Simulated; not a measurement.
Single-point calculation, with input and output: TiAl

- system: TiAl (Pm-3m, 2 atoms in the cell)
- method: DFT, LDA, plane waves, PAW, no spin polarisation

The structure derives from a Materials Project entry. Some settings of this run were made unusual or wrong on purpose. Figures and captions count atoms from 1; the log counts them from 0 in places.

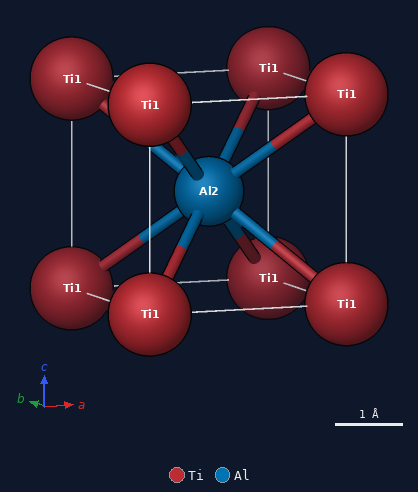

Fig. 1: The input geometry (ball-and-stick view of the cell of the calculation, seen slightly off an axis; atoms are numbered from 1 in the order of the input).

## Outcome

| quantity | value |
| --- | --- |
| outcome | converged |
| space group (tolerance 0.01 Å) | Pm-3m (221) |
| electrons treated | 15 |
| free energy | −2963.7200 eV |
| Fermi energy | 11.166 eV |
| gap on the k-point mesh | none (metallic) |
| pressure | −5.82 GPa |
| largest force (length of the vector) | under 0.001 eV/Å |
| hardware | 1 thread of Intel Xeon @ 2.50GHz (Skylake/Cascade Lake), 64 GiB of memory available, shared host |
| wall time | 16 s |
| peak memory | 0.53 GiB |

## Remarks

This input holds a deliberate fault: a mesh that breaks the symmetry (`kpoints.mp_grid.grid`). It hardly changed the energy here: the run converged to that of the sound run within 1 meV per atom. Warnings of the run: the k-point mesh lowers the symmetry that the run can use.

## Input
```yaml
crystal:
  lattice:
    - [3.179064, 0.0, 0.0]
    - [0.0, 3.179064, 0.0]
    - [0.0, 0.0, 3.179064]
  atoms:
    - { symbol: Ti, position: [0.0, 0.0, 0.0] }
    - { symbol: Al, position: [0.5, 0.5, 0.5] }
basis:
  ecutwfc: 420
kpoints:
  mp_grid: { grid: [16, 15, 17] }
hamiltonian:
  xc: lda
scf:
  occupations: { method: gaussian, width: 0.15 }
  max_iter: 60
output:
  forces: true
  eigenvalues: true
  stress: true
```

Run as:
```bash
dft run input.yaml --threads 1 --pin off --max-ram 2560MiB --backend cpu --events-out ev --progress --plain --runs-dir out
```

## Log
```
Warning: crystal.symmetry: narrowed to the stabiliser of the k-point mesh — unitary ops 48 → 8; excluded 40 operations that carry a point of the 16×15×17 mesh (shift [0, 0, 0]) off the mesh (the run samples exactly the mesh kpoints.mp_grid names, as under crystal.symmetry.detect: false, and its converged state has the mesh's symmetry, not the crystal's; ε∞, the Born charges and the force constants of a linear response (`dielectric:` by the response, `phonons.method: dfpt`) are averaged over those of the crystal's operations that the state keeps within a tolerance, where `mesh_tensors`, `unaveraged_element` or `gamma_mean_max_change_ev_ang2` stands beside them; a row that `dielectric.field_direction` solves alone is averaged likewise, with nothing beside; a Γ-centred mesh of equal divisions is mapped onto itself by every operation and keeps the whole group, as does a half-shifted one under kpoints.further_shifts: images)
Engine: dft, x86_64-unknown-linux-gnu
Pseudopotentials: kind: paw
Pseudopotential: Ti, paw, valence charge 12, recommended cutoff 420 eV (normal), Ti.paw
Pseudopotential: Al, paw, valence charge 3, recommended cutoff 420 eV (normal), Al.paw
Functional definition: SPW92
  exchange = slater_x
  correlation = pw_c
Crystal: 2 atoms, lattice volume = 32.129 Å³
Basis set: ecut = 420 eV, 619 PW (Γ)
Bands: 12, of which v1, the nominal top of the filled ones, is band 8 counted from 1 (7 counted from 0)
Symmetry: 8 space group operations
k-points: 648 of 4080
Non-local potential: Ti, projectors of the file, l = 0: 3, l = 1: 2, l = 2: 3, l = 3: 1
Non-local potential: Al, projectors of the file, l = 0: 2, l = 1: 2, l = 2: 1
PAW form: soft (Blöchl's): semilocal exchange-correlation on the pseudo side does not see the compensation charge
PAW frozen core: Ti, regenerated for the run's functional, and the local potential with it (the file was generated under x = pbe(κ = 0.804, μ = 0.2195149727645171), c = pbe(β = 0.06672455060314922))
PAW frozen core: Al, regenerated for the run's functional, and the local potential with it (the file was generated under x = pbe(κ = 0.804, μ = 0.2195149727645171), c = pbe(β = 0.06672455060314922))
PAW one-centre angular grid: Ti, 590 points (default); XC on 64 Gauss nodes
PAW one-centre angular grid: Al, 110 points (default); XC on 64 Gauss nodes
Initial density: superposition of atomic densities (neutral atoms: chi_scale 0, normalization atom), corrected by the library's trained network
Initial wavefunctions: pseudopotential atomic-orbital guess
Functional: x = slater, c = lda
SCF iter   1: F=—  HF=-2963.727116 eV  |F-HF|=—  |Δ(HF+E_count)|=         —  Δρ=7.79e-3  dr2=3.12e-2  ethr=1.77e-3  ⟨swp⟩=5.0  Hψ=40157  notcnv=0
preconditioner: auto → none  [metal: Δε(μ)=0.001 eV  Ē_g=5.223 eV  σ=0.150 eV  W_gap=0.00  n_scr=6 (ndim 8)  ℏωp=17.3 eV  f_vac=0.000  D(μ)=2.58/eV (n_scr^D=26)  sad-step TF]
SCF iter   2: F=—  HF=-2963.723740 eV  |F-HF|=—  |Δ(HF+E_count)|=   3.38e-3  Δρ=5.47e-3  dr2=1.66e-2  ethr=2.08e-4  ⟨swp⟩=1.0  Hψ=12960  notcnv=0
SCF iter   3: F=—  HF=-2963.719958 eV  |F-HF|=—  |Δ(HF+E_count)|=   3.78e-3  Δρ=4.72e-4  dr2=3.58e-5  ethr=1.11e-4  ⟨swp⟩=2.0  Hψ=8926  notcnv=0
SCF iter   4: F=—  HF=-2963.719972 eV  |F-HF|=—  |Δ(HF+E_count)|=   1.44e-5  Δρ=4.72e-5  dr2=7.65e-7  ethr=2.39e-7  ⟨swp⟩=2.0  Hψ=10047  notcnv=0
SCF iter   5: F=—  HF=-2963.719972 eV  |F-HF|=—  |Δ(HF+E_count)|=   1.69e-7  Δρ=1.73e-5  dr2=1.06e-7  ethr=5.10e-9  ⟨swp⟩=2.1  Hψ=10446  notcnv=0
SCF iter   6: F=-2963.719972 eV  HF=-2963.719972 eV  |F-HF|=8.58e-10  |Δ(HF+E_count)|=   4.07e-8  Δρ=1.82e-6  dr2=1.35e-9  ethr=6.67e-10  ⟨swp⟩=3.9  Hψ=22837  notcnv=0
SCF 1 converged in 6 iterations: F = -2963.719972 eV  dr2 = 1.35e-9
  greatest PAW one-centre occupation: 0.999 electrons in one spin orbital (limit 2), on the Ti atom at site 0 (counted from 0), in its partial waves of l = 0
```

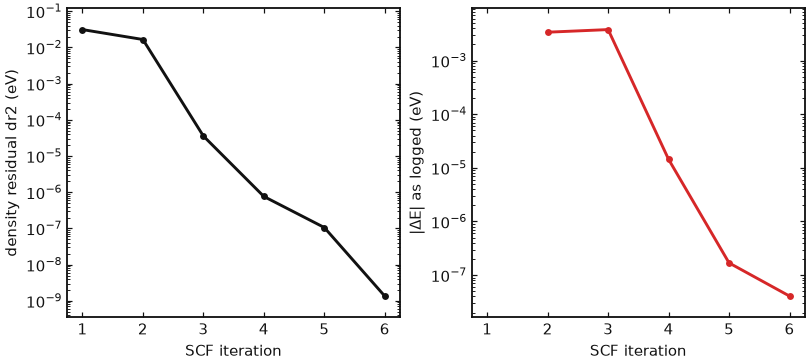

Fig. 2: Convergence of the self-consistent field: density residual dr2 and size of the energy change against the SCF iteration. The residual falls at every step.

```
SCF converged after 6 iterations
Free energy (F): -2963.719972 eV
Harris-Foulkes:  -2963.719972 eV  (|F-HF|=8.58e-10)
Internal energy: -2963.690878 eV  (E = F + TS)
E sigma→0 (E₀):  -2963.705425 eV
Entropy (-TS):   -0.029094 eV (-14.547 meV/atom)
Fermi energy:    11.166107 eV
--- Per-component energies (eV) ---
  E_band       = -163.641076
  E_kinetic    = 296.383288
  E_local      = -1026.278335  (includes V_loc(G=0)·N_el)
  E_nonlocal   = 23.896506
  E_hartree    = 435.084757
  E_xc         = -136.361647
  E_vxc        = -151.399291  (∫ρ·V_xc dr)
  E_paw        = -1442.883399  (= ΣΔE_a)
  E_vpaw       = -176.411685  (= ΣTr[D̂ρ^β])
  E_aug_tail   = 0.000105  (compensation charges beyond the density's cutoff)
  E_ewald      = -1113.913820
  E_core_change = 0.381667  (= ΣΔE_core)
  E_smearing   = -0.029094  (= −TS)
  E_closure    = -0.000000  (closes the sum)
  Σ components = -2963.719972   (vs F -2963.719972, Δ=0.00e0)
--- Forces (eV/Å), atoms counted from 1 ---
  atom   1  Ti     0.00000000     0.00000000     0.00000000
  atom   2  Al     0.00000000     0.00000000     0.00000000
  max |Σ_I F_I| component: 1.23e-31 eV/Å
--- Stress (GPa, compression-positive) ---
       -5.813912       0.000000       0.000000
        0.000000      -5.834623       0.000000
        0.000000       0.000000      -5.824694
  P = ⅓ Tr σ = -5.8244 GPa (-58.244 kbar)
--- Band table (eV; the first three rows and the last of 648) ---
  k-point 0: bands = ["-45.1256", "-21.6392", "-21.6378", "-21.6376", "1.9613", "9.7498", "9.7517", "12.9189", "12.9190", "12.9201", "15.5799", "15.5800"]
  k-point 1: bands = ["-45.1251", "-21.6436", "-21.6387", "-21.6372", "2.0166", "9.7259", "9.7748", "12.8211", "12.8222", "12.9256", "15.3348", "15.7180"]
  k-point 2: bands = ["-45.1236", "-21.6609", "-21.6372", "-21.6357", "2.1816", "9.6273", "9.8469", "12.5787", "12.5797", "12.9449", "14.7986", "16.0818"]
  k-point 647: bands = ["-45.0804", "-21.7680", "-21.7675", "-21.7662", "8.0164", "8.1060", "8.1125", "11.8308", "13.6134", "13.7419", "14.0815", "14.2367"]
```
